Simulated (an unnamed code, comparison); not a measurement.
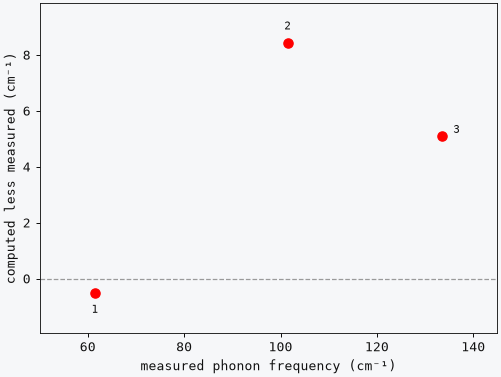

The figure shows the comparison of calculated and measured values of the phonon frequency for Bi₂Te₃ (rhombohedral tetradymite), space group R-3m (No. 166). The deviations are plotted against the measured values. Points: 1 = A1g no.1; 2 = Eg no.2; 3 = A1g no.2.

Cell as given: a = 10.476 Å, b = 10.476 Å, c = 10.476 Å, α = 24.17°, β = 24.17°, γ = 24.17°; 5 atoms.

How it was computed, with the unnamed code: density functional and related methods for the ideal system with static nuclei, beside a published experiment.

```csv
setting,value
method,PBEsol
wave cutoff,420 eV
k mesh,9x9x9
```

The measurement: Raman spectroscopy, 514 nm; bulk crystal.

Where a cell is printed it is the start; the values come from the cell relaxed at the level named.

Question: How well does the calculation follow the measurement?

Answer: The mean deviation, computed less measured, is 4.3 cm⁻¹ and the mean absolute deviation 4.7 cm⁻¹.

Question: Which value is missed most?

Answer: The largest miss is that of Eg no.2: 109.9 computed against 101.5 cm⁻¹ measured.

Notes kept with the whole set of runs made for this paper; some concern runs or levels that aren't shown here:
- The PBE run 'phonons' ended as crashed.
- The PBE run 'phonons' ended as timeout.
- The PBE, coarse k mesh run 'phonons' ended as timeout.
- The PBE, cutoff lowered to 240 eV run 'relax cell and atoms' ended as not converged.
- The r2SCAN run 'dielectric' ended as timeout.
- The r2SCAN run 'phonons' ended as refused.
- Cells, moduli and phonons were computed without spin-orbit coupling.
- Finished on this crystal but giving none of the quantities compared: PBEsol+SOC, dielectric-dependent PBE0.

The computed values:

| value | computed phonon frequency (cm⁻¹) | measured |
| --- | --- | --- |
| A1g no.1 | 61.0 | 61.5 |
| Eg no.2 | 109.9 | 101.5 |
| A1g no.2 | 138.6 | 133.5 |

Time and hardware: 7 of the runs behind this (unnamed code) took 29 s to 6.7 min of wall time each (median 1.8 min), on 1 to 4 threads of various Arm Neoverse and Intel Xeon processors. For example: PBEsol cell relaxation (5 atoms), 29 s on 4 threads; PBE cell relaxation (2 runs, 5 atoms), 47 to 48 s each on 1 to 2 threads; r2SCAN cell relaxation (5 atoms), 1.8 min on 4 threads; PBE+D3(BJ) cell relaxation (5 atoms), 2.5 min on 4 threads; PBEsol phonon run, 6.7 min on 4 threads. The times give a sense of scale, and aren't a controlled comparison. The hosts were shared, so the times are rough. The unnamed code was a development build.
